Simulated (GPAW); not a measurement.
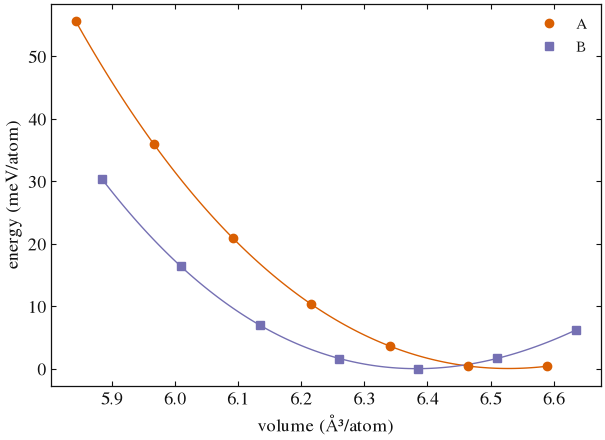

The figure compares two calculations of the energy against volume, each curve from its own zero. The first is for CoH, space group Fm-3m (No. 225).

The cell holds 2 atoms.

Method: PAW DFT in plane waves, on a grid or in atomic orbitals, collinear spins; energies at scaled volumes of the given cell, shape and fractions fixed, counted from the fit's minimum, third-order Birch-Murnaghan fit (GPAW 26.7.0). Level: PBE, collinear spin.

k mesh 12×12×12; occupations Fermi–Dirac; smearing width 0.05 eV; potentials GPAW PAW data sets (gpaw data 1.2.1); wave cutoff 600 eV; program settings basis pw.

In the second, Co is replaced by Ni on all its sites, which gives NiH in the same structure.

Question: Which of A and B is the second calculation, and what did the change do?

Answer: A. The equilibrium volume rises from 6.38 to 6.53 Å³/atom (+2.4 %) and the bulk modulus falls from 214 to 202 GPa (−5.6 %).

V0 and the bulk modulus come from third-order Birch–Murnaghan fits.

Cost: of two timed runs behind this (PBE equation of state; inputs of 2 atoms), the shorter needed 1.8 min of wall time and the longer 2.7 min, on one thread of Arm Neoverse V1 or Intel Xeon 6975P-C (Granite Rapids). The hosts were shared, so the times are rough.
